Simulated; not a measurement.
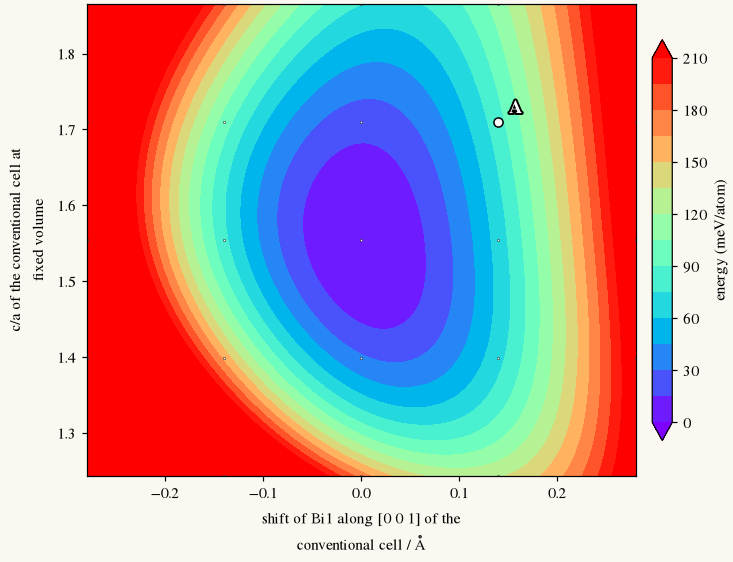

Bi2O3 (P-3m1, No. 164; 5 atoms in the cell). 
- The energy is mapped over a free internal coordinate and the cell.
- The first coordinate is: shift of Bi1 along [0 0 1] of the conventional cell, Cartesian (0 0 1), its symmetry partners moved as symmetry demands (measured in the relaxed cell); the second: c/a of the conventional cell at fixed volume.
- Nothing is relaxed (all other coordinates fixed).
- The grid has 5 × 5 points.
- Points are written as (first, second).
- Energies: meV/atom, counted from the lowest grid point.
- These are results of DFT PBE, scalar-relativistic, plane waves, PAW, not measurements. Settings: cutoff 520 eV, k-mesh 9×9×6 in the order of the run's cell vectors, gaussian smearing 0.05 eV, no spin polarisation.

Drawn: filled contours, dots at the grid points, one colour for all values above the top of the scale, the point A. Between grid points the surface is interpolated.

### Is A at rest? If not, where is it pushed?

A, at (0.14 Å, 1.710), is not a stationary point. The computed force is 890 meV/atom for each Å towards smaller values of the first coordinate and 151 meV/atom for each unit towards smaller values of the second coordinate.

Time and hardware: the run behind this (5 atoms in its input) needed 3.8 min on one thread of Arm Neoverse V2. The command was `dft run input.yaml --threads 1 --pin off --max-ram 2048MiB --backend cpu --events-out ev --progress --plain --runs-dir out`. The host was shared, and the program was a development build.
